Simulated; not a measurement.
A series of calculations on MnRh

## 1. Vibrations

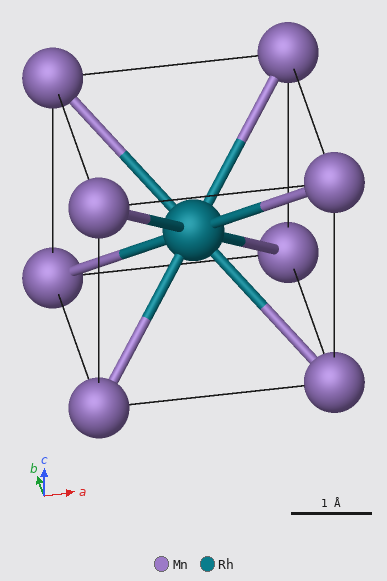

Lattice vibrations of solid MnRh at 1.02 times its rest volume, space group Pm-3m (No. 221), at the zone centre. A ball-and-stick model of the cell of the calculation, seen from a free direction.

Level of theory: DFT PBEsol, scalar-relativistic, plane waves, PAW.

Input file:
```yaml
crystal:
  lattice:
    - [3.007623007, 0.0, 0.0]
    - [0.0, 3.007623007, 0.0]
    - [0.0, 0.0, 3.007623007]
  atoms:
    - { symbol: Mn, position: [0.0, 0.0, 0.0], spin: 3.73 }
    - { symbol: Rh, position: [0.5, 0.5, 0.5], spin: 0.61 }
basis:
  ecutwfc: 420
kpoints:
  mp_grid: { grid: [14, 14, 14] }
hamiltonian:
  xc: pbesol
scf:
  occupations: { method: gaussian, width: 0.2 }
output:
  eigenvalues: true
  populations: true
magnetization:
  spin_polarized: true
phonons:
  method: dfpt
  eigenvectors: true
```

Command:
```bash
dft run input.yaml --threads 1 --pin off --max-ram 3072MiB --backend cpu --events-out ev --progress --plain --runs-dir out
```

The frequencies depend somewhat on the k-mesh and the smearing.

Which optical modes does it have, at what frequencies, and is it stable there?

Answer. The calculation's cell holds 2 atoms, so there are 3 optical modes, in 1 level. The optical modes span T₁u. No level is unstable.

```tsv
level	symmetry	frequency (cm⁻¹)	activity
1	T₁u	223	infrared-active
```

In this calculation the crystal has no gap, so free carriers would screen its infrared response.

The displacement patterns (one member of each degenerate set):

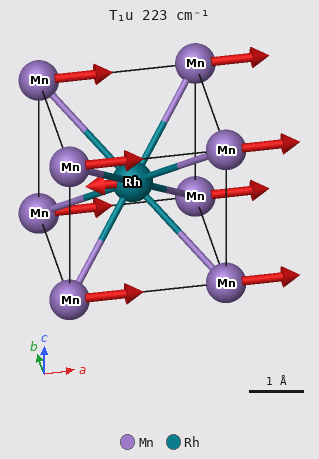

## 2. One mode

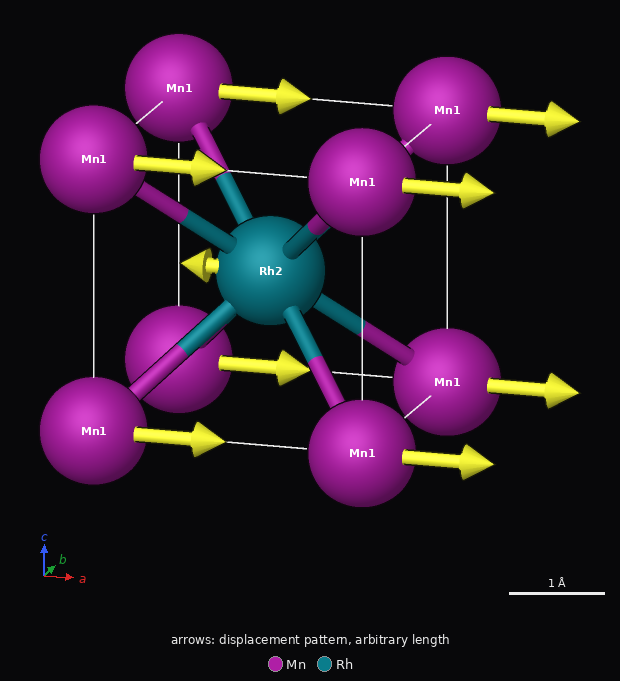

One vibrational mode of crystalline MnRh relaxed at 5 GPa at the zone centre. The yellow arrows give the relative displacements of the atoms. Style: ball-and-stick. Shown: the cell of the calculation, slightly off an axis.

Level of theory: DFT PBEsol, scalar-relativistic, plane waves, PAW. (plane-wave cutoff 420 eV; k-point mesh 14 × 14 × 14; occupations gaussian; smearing width 0.2 eV; target pressure 5 GPa; collinear spin)

The frequencies depend somewhat on the k-mesh and the smearing.

Describe the mode and give its frequency.

This is the T₁u mode (triply degenerate; one member of the set is drawn) at 30.3 meV, the only optical level, infrared-active by symmetry. The Mn sublattice moves against the Rh sublattice, along a; the kinetic energy is shared as Mn 65 %, Rh 35 %. In this calculation the crystal has no gap, so free carriers would screen its infrared response.

## 3. One mode

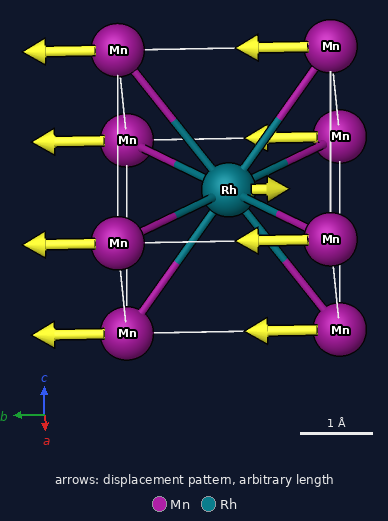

One vibrational mode of crystalline MnRh at 0.98 times its rest volume at the zone centre. The yellow arrows are the displacements of the atoms (eigenvector over the root of the mass), of arbitrary overall length and sign. A ball-and-stick model of the cell of the calculation, seen from a free direction.

All numbers below come from DFT PBEsol, scalar-relativistic, plane waves, PAW. Set-up: plane-wave cutoff 420 eV; k-point mesh 14 × 14 × 14; occupations gaussian; smearing width 0.2 eV; collinear spin.

The frequencies depend somewhat on the k-mesh and the smearing.

What mode is this, and where does it lie in the spectrum?

Answer. This is the T₁u mode (triply degenerate; one member of the set is drawn) at 243 cm⁻¹, the only optical level, infrared-active by symmetry. The Mn sublattice moves against the Rh sublattice, along b; the kinetic energy is shared as Mn 65 %, Rh 35 %. In this calculation the crystal has no gap, so free carriers would screen its infrared response.

## 4. Softest mode

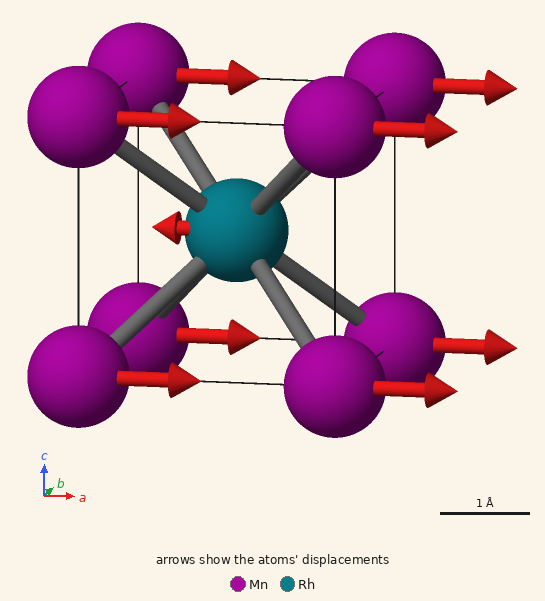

The lowest optical mode of crystalline MnRh, space group Pm-3m (No. 221), at the zone centre. The red arrows give the relative displacements of the atoms. A ball-and-stick model of the cell of the calculation, seen slightly off an axis.

These are results of an electronic-structure code, DFT PBEsol, scalar-relativistic, plane waves, PAW, not measurements.

The input:
```yaml
crystal:
  lattice:
    - [2.9878354407, 0.0, 0.0]
    - [0.0, 2.9878354407, 0.0]
    - [0.0, 0.0, 2.9878354407]
  atoms:
    - { symbol: Mn, position: [0.0, 0.0, 0.0], spin: 3.69 }
    - { symbol: Rh, position: [0.5, 0.5, 0.5], spin: 0.63 }
basis:
  ecutwfc: 420
kpoints:
  mp_grid: { grid: [14, 14, 14] }
hamiltonian:
  xc: pbesol
scf:
  occupations: { method: gaussian, width: 0.2 }
output:
  eigenvalues: true
  populations: true
magnetization:
  spin_polarized: true
phonons:
  method: dfpt
  eigenvectors: true
```

Run as
```bash
dft run input.yaml --threads 1 --pin off --max-ram 3072MiB --backend cpu --events-out ev --progress --plain --runs-dir out
```

The frequencies depend somewhat on the k-mesh and the smearing.

Q: Is this crystal at a minimum with respect to the drawn distortion?

A: Yes: this softest mode has a real frequency, and so have all others here. That speaks for this wave vector alone: the rest of the zone isn't judged here. This is the T₁u mode (triply degenerate; one member of the set is drawn) at 232 cm⁻¹, the only optical level, infrared-active by symmetry. The Mn sublattice moves against the Rh sublattice, along a; the kinetic energy is shared as Mn 65 %, Rh 35 %. In this calculation the crystal has no gap, so free carriers would screen its infrared response.

Cost: 4 timed runs behind this (PBEsol phonon) took 77 s to 1.8 min of wall time each, on one thread of Arm Neoverse V2. The hosts were shared with other jobs. The program was a development build.
